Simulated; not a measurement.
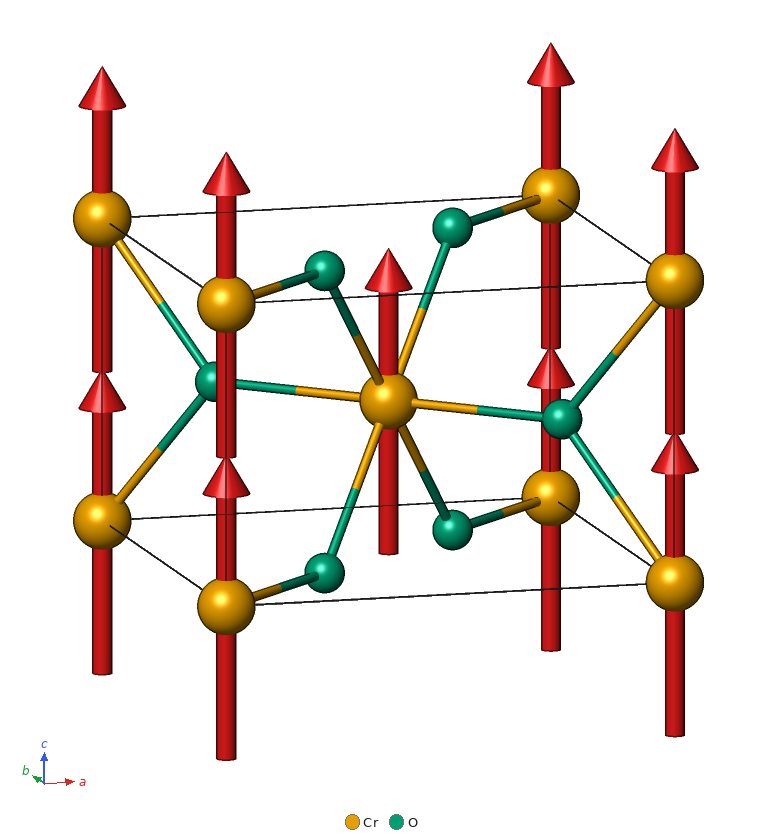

The crystal in a ball-and-stick representation, seen slightly off an axis. One simulation cell is framed, with atoms on its boundary repeated. Arrows are the site magnetic moments above 0.25 μB (those induced on non-metal atoms are left out); longer means larger, in their computed directions (spin part only); red points roughly along the largest moment (counted as +), blue roughly against it and purple across it.

This is the state reached for CrO2. Level of theory and settings: DFT PBE, spin-orbit coupling, plane waves, PAW, a cutoff energy of 420 eV, Brillouin-zone sampling on a 6×6×10 mesh, Gaussian smearing of 0.05 eV, spinor wavefunctions.

Read the magnetic state from the picture.

Ferromagnetic (within this cell). Site moments: 2 Cr +1.9 μB. The net spin moment of the whole cell is 4.0 μB.

The starting point was a structure based on an entry of the Crystallography Open Database. It was relaxed at fixed volume with DFT PBE, spin-orbit coupling, plane waves, PAW.

At this level of theory the run's own cell isn't at rest (compressed, at 10 GPa), so its distances can differ from those at equilibrium, the more so the softer the solid, and its magnetic state may change on relaxation.

Time and hardware: the PBE fixed-volume relaxation with spin-orbit coupling behind this (6 atoms in its input) needed 82 s of wall time on 4 threads of Arm Neoverse V1, with a peak memory of 0.88 GiB. Launch command: `dft run input.yaml --threads 4 --pin off --max-ram 7168MiB --backend cpu --events-out ev --progress --plain --runs-dir out`. The host was shared, and the program was a development build.
